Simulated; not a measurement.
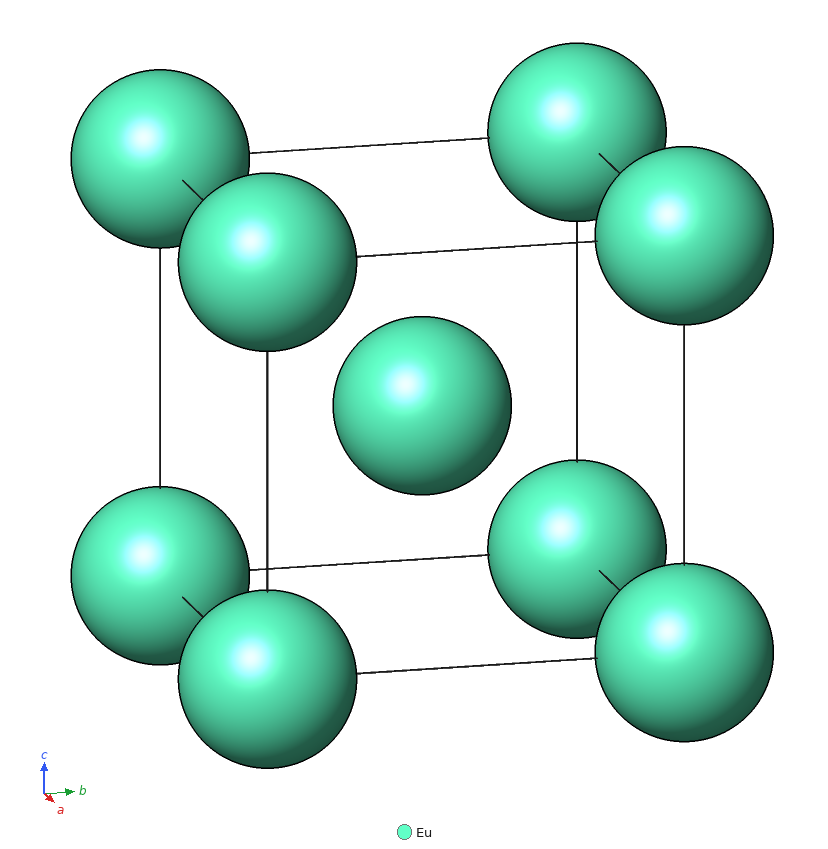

Spheres-only representation of a periodic structure, projected slightly off an axis. Lines trace the edges of the conventional unit cell.

Unit-cell dimensions: a = 4.520 Å, b = 4.520 Å, c = 4.520 Å, α = 90.00°, β = 90.00°, γ = 90.00°.

Question: How many atoms belong to the cell?

Answer: 2 (europium), counting shared atoms by their share.

Question: What are the crystal system and the lattice centring?

Answer: Body-centred cubic.

Question: Determine the space group.

Answer: Im-3m (No. 229), with Eu on 2a.

Question: Identify the structure type.

Answer: Body-centred cubic (W type).

The starting point was a measured structure from the Crystallography Open Database. The cell was then strained or its atoms displaced on purpose. It was run through an electronic-structure code as a DFT input.

Cost: the run behind this took 13 s of wall time on one thread (processor not recorded). The program was a development build.
